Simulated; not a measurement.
SrO (space group P6_3/mmc, No. 194): the input geometry of an electronic-structure calculation (not necessarily at equilibrium).

```
Sr O
1.0
     4.23566    0.00000    0.00000
    -2.11783    3.66819    0.00000
     0.00000    0.00000    5.10922
Sr O
2 2
Direct
  0.33333 0.66667 0.75000
  0.66667 0.33333 0.25000
  0.33333 0.66667 0.25000
  0.66667 0.33333 0.75000
```

Bonds are taken as O–Sr below 2.9 Å. Atoms with one bond or none are removed and atoms with two bonds are replaced by edges, until no such atom is left.

What net does this leave?

The result is a uninodal 5-connected, three-periodic net: Sr and O are 5-connected nodes. It is the bnn net, known from eclipsed honeycomb layers linked along c. It is a single net, without interpenetration.

```
    node  links  point symbol  coordination sequence
Sr and O      5         4⁶·6⁴             5 14 29 50
```

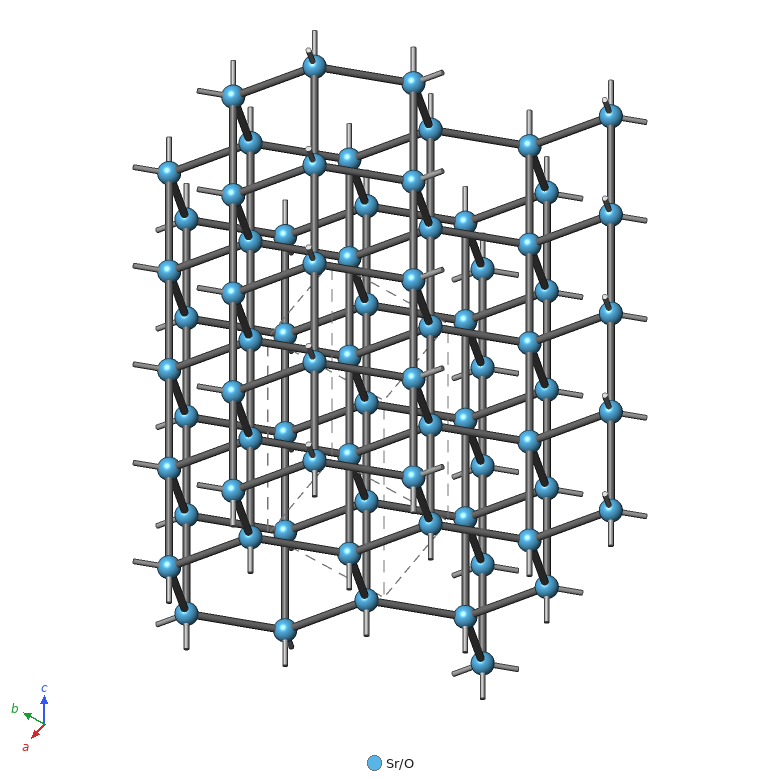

Nodes are coloured by topological kind. Short stubs are edges that leave the cut-out.

Time and hardware: the PBEsol single point behind this (8 atoms in its input) took 12 s on 2 threads of Arm Neoverse V1, with a peak memory of 0.51 GiB. The host was shared with other jobs. The program was a development build.
